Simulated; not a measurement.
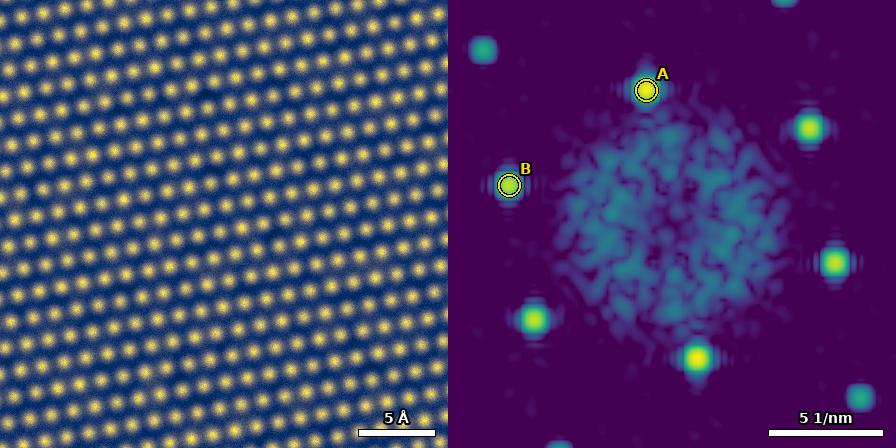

iDPC-like image of Ta (Im-3m, No. 229) along [210]. Simulated as the projected potential of neutral atoms (B = 0.5 Å²) blurred by a 0.65 Å probe, the thin-sample limit of integrated differential phase contrast. Shot noise and the speckle of an amorphous layer were added. Model: coordinates from a relaxation with DFT PBE, scalar-relativistic, plane waves, PAW.

The right panel is the modulus of the image's Fourier transform on a logarithmic scale.

a = 3.319 Å, b = 3.319 Å, c = 3.319 Å, α = 90.00°, β = 90.00°, γ = 90.00°

**Index the marked spots and give their plane spacings (the zone axis points at the viewer; indices equivalent by symmetry, or all signs reversed, are as good).**

A: (002), d = 1.66 Å; B: (1 -2 1), d = 1.35 Å. A and B enclose 66°, and every spot obeys the zone law hu + kv + lw = 0 for [210].

The PBE cell relaxation behind this took 25 s (wall time) on one thread (processor not recorded). The program was a development build.
